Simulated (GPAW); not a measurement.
# Cu (I4/mmm) in GPAW: convergence with convergence criteria

Aim: find how far convergence criteria must go before the results for Cu settle, at LDA. This setting moves, with any that are tied to it; all else stays.

Program: GPAW 26.7.0. These are calculated values, not measurements. Logs are shortened: lines on timing, memory, paths and dates and some standing lists are left out, and cuts for length are marked. The log counts tension as positive stress, the text compression.

**1. The crystal as given**

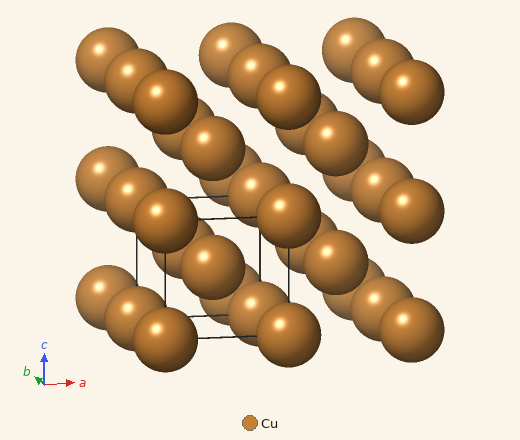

The structure, seen slightly off an axis (copper orange).

This isn't the form of Cu at room conditions, which is fcc.

**2. With convergence criteria density=0.001 energy=0.01 eigenstates=0.0001**

File run.py:

```python
from ase.dft.bandgap import bandgap
from ase.io import read, write
from ase.units import GPa
from gpaw import GPAW, PW

atoms = read('POSCAR')

calc = GPAW(mode=PW(600),
            xc='LDA',
            kpts={'size': (10, 10, 10), 'gamma': True},
            occupations={'name': 'fermi-dirac', 'width': 0.05},
            nbands=14,
            convergence={'density': 0.001, 'energy': 0.01, 'eigenstates': 0.0001},
            maxiter=100,
            txt='gpaw.txt')
atoms.calc = calc
energy = atoms.get_potential_energy()
forces = atoms.get_forces()
stress = atoms.get_stress()
calc.write('gs.gpw')
write('result.traj', atoms)
print(f'Energy: {energy:.6f} eV')
print('Forces (eV/A):')
print(forces.round(4))
print('Stress (GPa):', (stress / GPa).round(3))
print('Fermi level:', round(calc.get_fermi_level(), 4), 'eV')
print(f'Gap: {bandgap(calc)[0]:.4f} eV, direct: {bandgap(calc, direct=True)[0]:.4f} eV')
```

File POSCAR:

```
Cu
1.0
   -1.4427933200      1.4427933200      1.3760814500
    1.4427933200     -1.4427933200      1.3760814500
    1.4427933200      1.4427933200     -1.3760814500
Cu
1
Direct
    0.0000000000      0.0000000000      0.0000000000
```

Potentials or basis: the program's PAW data sets (release 1.2.1) made for this functional, pw.

On the command line:

```sh
$ OMP_NUM_THREADS=1 python run.py
```

Run time: 13 s. Hardware: 1 thread of Arm Neoverse N1, shared host; peak memory 0.13 GiB.

What came out:

* Free energy: -4.6015 eV
* Pressure: -6.7 GPa
* Band gap on the k mesh: none (metal or under the smearing width)

**3. With convergence criteria default**

Changes to run.py since step 2:

```diff
@@ -12,3 +12,2 @@
             nbands=14,
-            convergence={'density': 0.001, 'energy': 0.01, 'eigenstates': 0.0001},
             maxiter=100,
```

POSCAR is that of step 2.

Potentials or basis: the program's PAW data sets (release 1.2.1) made for this functional, pw.

On the command line:

```sh
$ OMP_NUM_THREADS=1 python run.py
```

Wall time 16 s (1 thread of Arm Neoverse N1, shared host); peak memory 0.13 GiB.

Results (log left out):

| Quantity | Value |
| --- | --- |
| Free energy | -4.6015 eV |
| Pressure | -6.6 GPa |
| Band gap on the k mesh | none (metal or under the smearing width) |

**4. With convergence criteria density=1e-05 energy=1e-05**

Changes to run.py since step 3:

```diff
@@ -12,2 +12,3 @@
             nbands=14,
+            convergence={'density': 1e-05, 'energy': 1e-05},
             maxiter=100,
```

POSCAR is that of step 3.

On the command line:

```sh
$ OMP_NUM_THREADS=1 python run.py
```

Run time: 18 s. Hardware: 1 thread of Arm Neoverse N1, shared host; peak memory 0.13 GiB.

It converged, with:

| Item | Value |
| --- | --- |
| Free energy | -4.6015 eV |
| Pressure | -6.5 GPa |
| Band gap on the k mesh | none (metal or under the smearing width) |

**5. With convergence criteria density=1e-05 forces=0.0001**

Changes to run.py since step 4:

```diff
@@ -12,3 +12,3 @@
             nbands=14,
-            convergence={'density': 1e-05, 'energy': 1e-05},
+            convergence={'density': 1e-05, 'forces': 0.0001},
             maxiter=100,
```

POSCAR is that of step 4.

On the command line:

```sh
$ OMP_NUM_THREADS=1 python run.py
```

Wall time 19 s (1 thread of Arm Neoverse N1, shared host); peak memory 0.13 GiB.

Results (log left out):

```yaml
Free_energy: -4.6015 eV
Pressure: -6.5 GPa
Band_gap_on_the_k_mesh: none (metal or under the smearing width)
```

**6. With convergence criteria density=1e-06 energy=1e-06 eigenstates=1e-10**

Changes to run.py since step 5:

```diff
@@ -12,3 +12,3 @@
             nbands=14,
-            convergence={'density': 1e-05, 'forces': 0.0001},
+            convergence={'density': 1e-06, 'energy': 1e-06, 'eigenstates': 1e-10},
             maxiter=100,
```

POSCAR is that of step 5.

Potentials or basis: the program's PAW data sets (release 1.2.1) made for this functional, pw.

On the command line:

```sh
$ OMP_NUM_THREADS=1 python run.py
```

gpaw.txt:

```text
__  _  _
 | _ |_)|_||  |
 |__||  | ||/\| - 26.7.0

Input parameters:
  mode=PW(ecut=600.0),
  convergence={'density': 1e-06, 'energy': 1e-06, 'eigenstates': 1e-10},
  kpts=MonkhorstPack(size=(10, 10, 10), gamma=True),
  maxiter=100,
  nbands=14,
  occupations=Occupations(name='fermi-dirac', width=0.05),
  xc=XC(name='LDA')

Diagonalizing LCAO Hamiltonian
Converting LCAO to pw mode

       Cu

Atoms  # Å, Bohr magnetons
|   | symbol |        x |        y |        z |    initial magnetic moments |
|---|--------|----------|----------|----------|-----------------------------|
| 0 |     Cu | 0.000000 | 0.000000 | 0.000000 | ( 0.0000,  0.0000,  0.0000) |

Unit cell  # Å
| periodic |         x |         y |         z |  lengths |     angles |
|----------|-----------|-----------|-----------|----------|------------|
|      yes | -1.442793 |  1.442793 |  1.376081 | 2.461078 | 108.218096 |
|      yes |  1.442793 | -1.442793 |  1.376081 | 2.461078 | 108.218096 |
|      yes |  1.442793 |  1.442793 | -1.376081 | 2.461078 | 112.007635 |

Number of symmetries: 16
Symmetry operations  # r_c * U_cc + t_c -> r_c
|    | kind |            matrix            |
|----|------|------------------------------|
|  0 |  σ   |  1, 1, 1,  0, 0,-1,  0,-1, 0 |
|  1 |  C4  |  1, 1, 1,  0, 0,-1, -1, 0, 0 |
|  2 |  E   |  1, 0, 0,  0, 1, 0,  0, 0, 1 |
|  3 |  σ   |  1, 0, 0,  0, 1, 0, -1,-1,-1 |
|  4 |  σ   |  0, 1, 0,  1, 0, 0,  0, 0, 1 |
|  5 |  C2  |  0, 1, 0,  1, 0, 0, -1,-1,-1 |
|  6 |  C2  |  0, 0, 1, -1,-1,-1,  1, 0, 0 |
|  7 |  S4  |  0, 0, 1, -1,-1,-1,  0, 1, 0 |
|  8 |  C4  |  0, 0,-1,  1, 1, 1,  0,-1, 0 |
|  9 |  σ   |  0, 0,-1,  1, 1, 1, -1, 0, 0 |
| 10 |  σ   |  0,-1, 0, -1, 0, 0,  1, 1, 1 |
| 11 |  C2  |  0,-1, 0, -1, 0, 0,  0, 0,-1 |
| 12 |  C2  | -1, 0, 0,  0,-1, 0,  1, 1, 1 |
| 13 |  i   | -1, 0, 0,  0,-1, 0,  0, 0,-1 |
| 14 |  S4  | -1,-1,-1,  0, 0, 1,  1, 0, 0 |
| 15 |  C2  | -1,-1,-1,  0, 0, 1,  0, 1, 0 |

BZ-sampling:
  Number of BZ points: 1000
  Number of IBZ points: 102

  Monkhorst-Pack size: [10, 10, 10]
  Monkhorst-Pack shift: [0.05, 0.05, 0.05]

K-points  # in reciprocal-cell coordinates
|     |                                coordinates |     weight |
|-----|--------------------------------------------|------------|
|   0 | (  0.00000000,   0.00000000,   0.00000000) | 0.00100000 |
|   1 | (  0.10000000,  -0.10000000,   0.00000000) | 0.00400000 |
|   2 | (  0.10000000,  -0.10000000,   0.10000000) | 0.00400000 |
|   3 | (  0.10000000,   0.00000000,   0.00000000) | 0.00800000 |
|   4 | (  0.10000000,   0.10000000,  -0.10000000) | 0.00200000 |
|   5 | (  0.20000000,  -0.20000000,   0.00000000) | 0.00400000 |
|   6 | (  0.20000000,  -0.20000000,   0.10000000) | 0.00800000 |
|   7 | (  0.20000000,  -0.20000000,   0.20000000) | 0.00400000 |
|   8 | (  0.20000000,  -0.10000000,   0.00000000) | 0.01600000 |
|   9 | (  0.20000000,  -0.10000000,   0.10000000) | 0.00800000 |
| ... |                                            |            |
| 101 | (  0.50000000,   0.50000000,   0.50000000) | 0.00100000 |

Plane wave coefficients: 394
Cutoff: 600.0 eV

Spin-components: 1 (collinear spins)
Bands:           14
Projectors:      6
Spin-degeneracy: 2
Datatype:        complex128

Parallelization:
  kpt:    1
  domain: 1
  band:   1

Density:
  Valence electrons: 11.0
  Components: 1
  Grid points: [14 14 14]
  Charge: 0.0  # |e|

Potential:
  Grid points: [14 14 14]

species:
  Cu:
    name:    Copper
    Z:       29.0
    valence: 11
    core:    18
    charge:  0.0  # [|e|]
    compensation charges:
      type: gauss
      rc: 0.33  # [Å]
      lmax: 2
    cutoffs:
      filter: 2.06  # [Å]
      core: 2.43  # [Å]
    projectors
    | kind |    occ | energy [eV] | rcut [Å] |
    |------|--------|-------------|----------|
    |   4s |  1.000 |      -4.857 |    1.164 |
    |   4p |  0.000 |      -0.783 |    1.164 |
    |   3d | 10.000 |      -5.324 |    1.058 |
    |    s |        |      22.354 |    1.164 |
    |    p |        |      26.429 |    1.164 |
    |    d |        |      21.887 |    1.058 |

    Using partial waves for Cu as LCAO basis

Reference energy: -44951.097047  # eV

eigensolver:
  PPCG
  Converge bands: occupied
  niter=2

density mixing:
  MSR1-Mixer
  Pratt-step length: 0.05
  Maximum mixing coefficient: 0.75
  Old densities: 10
  SVD Regularization: 0.005
  Good broyden scale: 1.0
  Trust region scale: 1.0
  Backstep threshold: 4.0
  History deletion threshold: 6.0
  Fourier metric: weight=20.0, sigma=0.015

occupation numbers:
  Fermi-Dirac:
    width: 0.0500  # eV

poisson solver:
  ecut: 4800.0  # eV

xc functional:
  name: None

convergence criteria:
- Maximum integral of absolute [dens]ity change: 1e-06 electrons / valence electron
- Maximum [total energy] change in last 3 cyles: 1e-06 eV / valence electron
- Maximum integral of absolute [eigenst]ate change: 1e-10 eV^2 / valence electron
maximum number of iterations: 100

SCF iterations
|iter     | |      energy | eigst |  dens |
|---------|-|-------------|-------|-------|
|iter:   1| |   -5.675956 | -0.39 |       |
|iter:   2| |   -5.268773 | -2.75 | -0.88 |
|iter:   3| |   -4.621603 | -1.63 | -0.98 |
|iter:   4| |   -4.608152 | -4.03 | -1.85 |
|iter:   5| |   -4.598282 | -3.79 | -1.96 |
|iter:   6| |   -4.598295 | -6.21 | -3.64 |
|iter:   7| |   -4.598299 | -6.26 | -3.73 |
|iter:   8| |   -4.598299c| -9.04 | -4.48 |
|iter:   9| |   -4.598299c| -9.51 | -4.84 |
|iter:  10| |   -4.598299c|-10.89c| -5.59 |
|iter:  11| |   -4.598299c|-10.83c| -6.55c|

Converged in 11 steps
Energy contributions relative to reference atoms: (reference = -44951.097047)

Energy contributions:
  Kinetic:         -11.717115
  Coulomb:           9.225731
  Zero:              0.011114
  External:          0.000000
  Xc:               -2.114792
  Entropy:          -0.006474
  Spinorbit:         0.000000
  ----------------------------
  Free energy:      -4.601536
  Extrapolated:     -4.598299

dipole moment: (-3.165198, -3.165198, -3.018846)  # |e|*Ang

Fermi level: 8.028
Eigenvalues  # (at kpt = [0.000, 0.000, 0.000])
| band index |      eig [eV] | occ [0-2] |
|------------|---------------|-----------|
|          0 |        -1.610 |     2.000 |
|          1 |         4.632 |     2.000 |
|          2 |         4.828 |     2.000 |
|          3 |         4.828 |     2.000 |
|          4 |         5.711 |     2.000 |
|          5 |         5.925 |     2.000 |
|          6 |        33.612 |     0.000 |
|          7 |        33.612 |     0.000 |
|          8 |        34.933 |     0.000 |
|          9 |        36.830 |     0.000 |
|         10 |        36.830 |     0.000 |
|         11 |        36.995 |     0.000 |
|         12 |        37.151 |     0.000 |
|         13 |        37.799 |     0.000 |

No gap
No difference between direct/indirect transitions

Forces  # eV/Ang
|       x |        y |        z |
|---------|----------|----------|
| 0.00000 | -0.00000 | -0.00000 |  # Cu   0

Stress tensor  # eV/Ang^3
|        x |         y |         z |
|----------|-----------|-----------|
| 0.037064 |  0.000000 |  0.000000 |
| 0.000000 |  0.037064 | -0.000000 |
| 0.000000 | -0.000000 |  0.048309 |

# Writing to gs.gpw (mode='')
```

It took 21 s on 1 thread of Arm Neoverse N1, shared host; peak memory 0.13 GiB.

What came out:

```yaml
Free_energy: -4.6015 eV
Pressure: -6.5 GPa
Band_gap_on_the_k_mesh: none (metal or under the smearing width)
```

**7. Result**

| convergence criteria | energy less the tightest run, at zero smearing (meV/atom) | pressure (GPa) | SCF cycles | CPU time (s) | peak memory (GiB) |
| --- | --- | --- | --- | --- | --- |
| density=0.001 energy=0.01 eigenstates=0.0001 | 0.00 | -6.75 | 6 | 13 | 0.13 |
| default | 0.00 | -6.55 | 8 | 16 | 0.13 |
| density=1e-05 energy=1e-05 | 0.00 | -6.54 | 10 | 18 | 0.13 |
| density=1e-05 forces=0.0001 | 0.00 | -6.54 | 11 | 19 | 0.13 |
| density=1e-06 energy=1e-06 eigenstates=1e-10 | 0.00 | -6.54 | 11 | 21 | 0.13 |

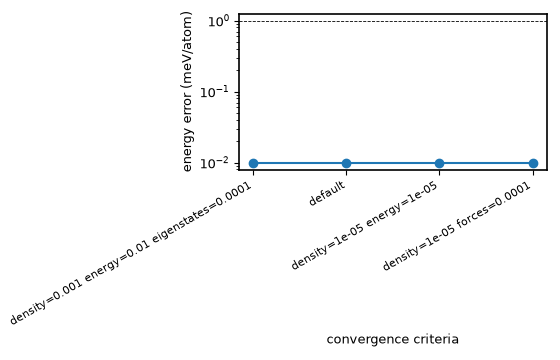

Size of the energy error against the tightest run, which is left out; errors under 0.01 meV/atom are drawn at 0.01, and the dashed line marks 1 meV/atom.

Against the tightest run, the energy stays within 1 meV/atom from density=0.001 energy=0.01 eigenstates=0.0001 on; the pressure stays within 0.1 GPa from default on. The tightest run that finished is the yardstick and may itself not be fully converged.
